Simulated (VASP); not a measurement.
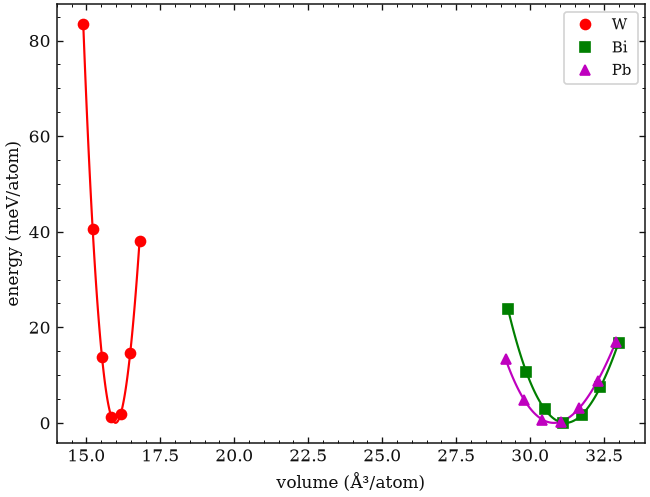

Figure. Energy against volume, with one curve for each element, for Bi, Pb and W (all in space group Im-3m (No. 229)).

Settings that differ: W: k mesh 12×12×12; Bi: k mesh 9×9×9; Pb: k mesh 9×9×9.

The fitted equilibrium volumes, smallest first, are W 15.988, Pb 30.798, Bi 31.187 Å³/atom. The fitted bulk moduli, smallest first, are Pb 44.0, Bi 57.0, W 320.8 GPa.

Computed with VASP 6.6.1: plane-wave DFT, no spin polarisation; energies at scaled volumes of the given cell, shape and fractions fixed, counted from the fit's minimum, third-order Birch-Murnaghan fit. Level: r2SCAN.

occupations Fermi–Dirac; smearing width 0.05 eV; potentials VASP PAW PBE potentials, recommended; wave cutoff 520 eV.

Note: spin-orbit coupling left out, heavy elements (Bi, Pb).

Run times: 24 timed runs behind this took 26 s to 5 min of wall time each (median 39 s), on one MPI rank of various AMD EPYC and Intel Xeon processors. The hosts were shared with other jobs.
